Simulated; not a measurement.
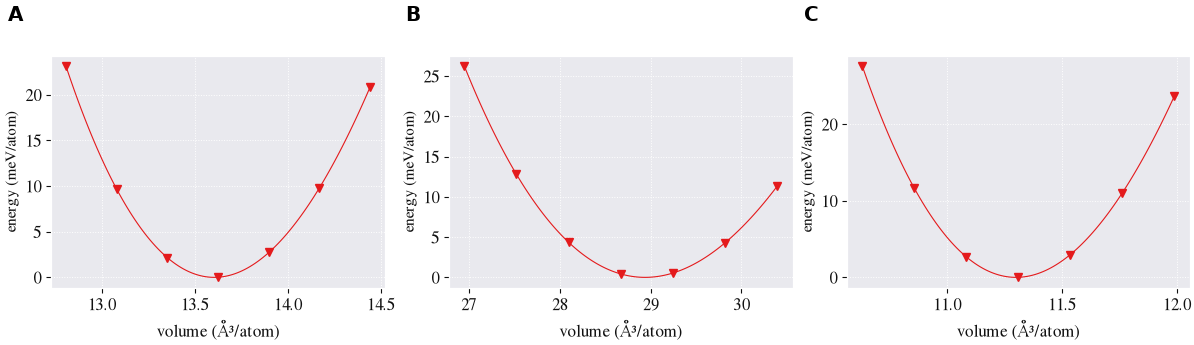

Each panel shows the energy against volume for one of these solids: BAs, F-43m (No. 216); GaN, P6_3mc (No. 186); PbSe, Fm-3m (No. 225).

Computed with an electronic-structure code: plane-wave DFT, no spin polarisation; energies at scaled volumes of the given cell, shape and fractions fixed, counted from the fit's minimum, third-order Birch-Murnaghan fit. Level: r2SCAN with rVV10.

Match the panels to the solids.

A is BAs (energy from 0.01 meV/atom to 23.12 meV/atom, V0 13.61 Å³/atom, B0 143 GPa); B is PbSe (energy from 0.43 meV/atom to 26.25 meV/atom, V0 28.94 Å³/atom, B0 54.2 GPa); C is GaN (energy from 0.01 meV/atom to 27.57 meV/atom, V0 11.3 Å³/atom, B0 200 GPa).

For GaN, limits of the calculation: the atomic fractions, and in a volume scan the shape, are frozen while scaling, which makes layered, chain and framework solids too stiff.

For PbSe, limits of the calculation: spin-orbit coupling left out, heavy elements.

Run times: 3 timed runs behind this (inputs of 2 to 4 atoms) took 22 to 32 s of wall time each, on 2 threads of various AMD EPYC, Arm Neoverse and Intel Xeon processors. The hosts were shared, so the times are rough. The program was a development build.
